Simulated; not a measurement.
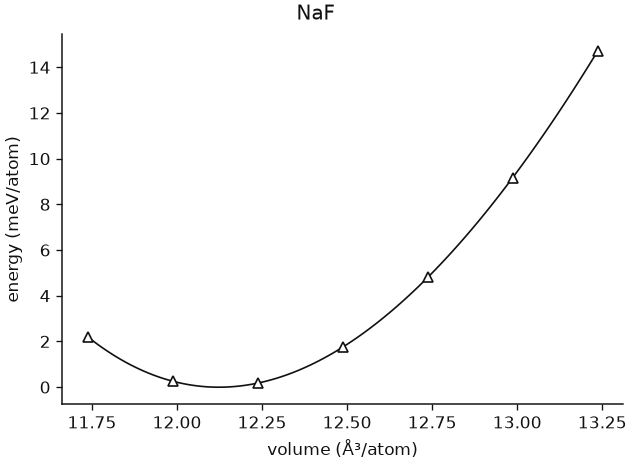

The plot gives the computed energy against volume for NaF, space group Fm-3m (No. 225).

Structure:
```cif
data_structure
_symmetry_space_group_name_H-M 'P 1'
_symmetry_Int_Tables_number 1
_cell_length_a 3.2810
_cell_length_b 3.2810
_cell_length_c 3.2810
_cell_angle_alpha 60.000
_cell_angle_beta 60.000
_cell_angle_gamma 60.000
_cell_volume 24.97
loop_
_atom_site_label
_atom_site_type_symbol
_atom_site_fract_x
_atom_site_fract_y
_atom_site_fract_z
_atom_site_occupancy
Na1 Na 0.00000 0.00000 0.00000 1
F1 F 0.50000 0.50000 0.50000 1
```

Computed with an electronic-structure code: plane-wave DFT, no spin polarisation; energies at scaled volumes of the given cell, shape and fractions fixed, counted from the fit's minimum, third-order Birch-Murnaghan fit. Level: r2SCAN.

| setting | value |
| --- | --- |
| k mesh | 10×10×10 |
| occupations | Fermi–Dirac |
| smearing width | 0.05 eV |
| potentials | built-in PAW |
| wave cutoff | 500 eV |
| density cutoff | 2000 eV |

This calculation gives: equilibrium volume 12.12 Å³/atom and bulk modulus 54.3 GPa.

Now Na is replaced by K on all its sites, which gives KF in the same structure. The second calculation uses k mesh 9×9×9. Predict the effect.

The equilibrium volume rises from 12.12 to 18.80 Å³/atom (+55 %) and the bulk modulus falls from 54.3 to 35.3 GPa (−35 %).

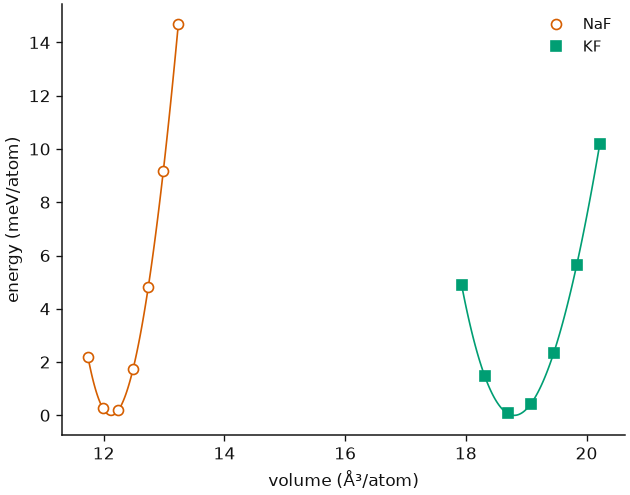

The two results together.

V0 and the bulk modulus come from third-order Birch–Murnaghan fits.

Cost: of two timed runs behind this (r2SCAN equation of state; inputs of 2 atoms), the shorter needed 10 s of wall time and the longer 19 s, on 1 to 2 threads of Arm Neoverse N1 or Intel Xeon at 2.3 GHz. The hosts were shared, so the times are rough. The program was a development build.
